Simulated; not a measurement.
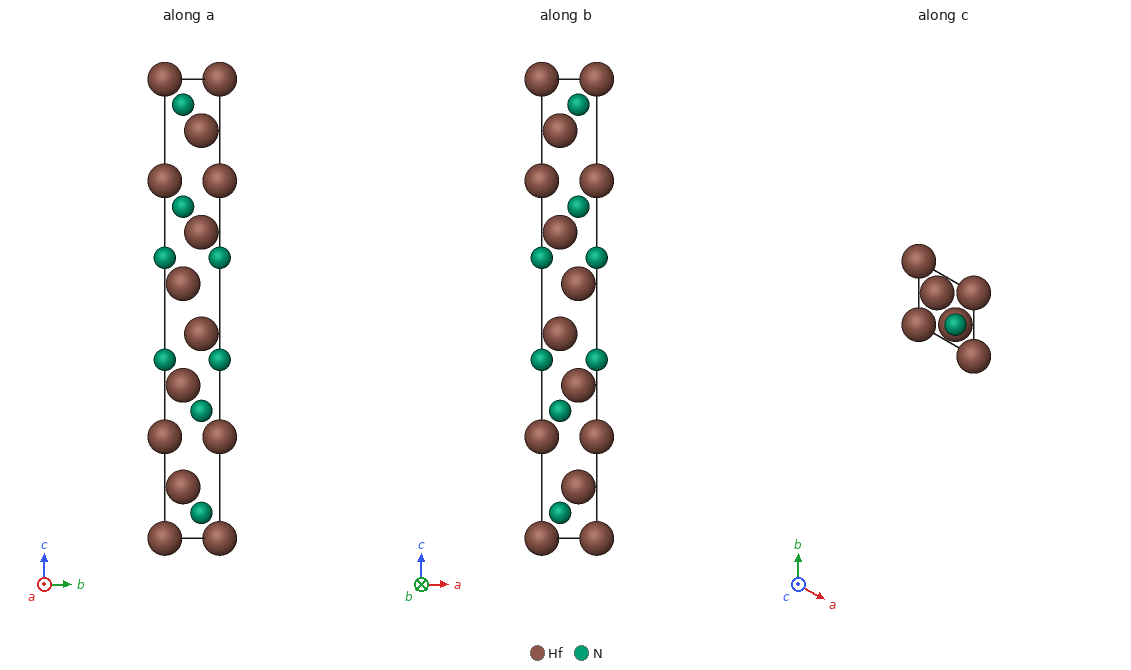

Structure drawing (spheres-only), viewed along the a axis, along the b axis and along the c axis. The conventional unit cell is outlined; an atom on or near a face, edge or corner is repeated at each equivalent position.

Lattice parameters: a = 3.193 Å, b = 3.193 Å, c = 23.130 Å, α = 90.00°, β = 90.00°, γ = 120.00°.

The composition is Hf3N2.

Which of the Bravais lattices applies?

Rhombohedral (trigonal R) lattice; the crystal system is trigonal.

What space-group symmetry does the structure have?

R-3m (No. 166), with Hf on 6c, Hf on 3a and N on 6c.

Provenance: a structure listed in the Materials Project. Earlier steps of the study, as a rule a relaxation of our own, may have changed the cell and positions, so they can lie some per cent off the listed ones. An electronic-structure calculation with the program was run on it.

Timing: a run of the calculation behind this (5 atoms in its input, 2 SCF iterations) needed 12 s of wall time on one thread of Intel Xeon 6975P-C (Granite Rapids), with a peak memory of 0.78 GiB. The host was shared with other jobs. The program was a development build.
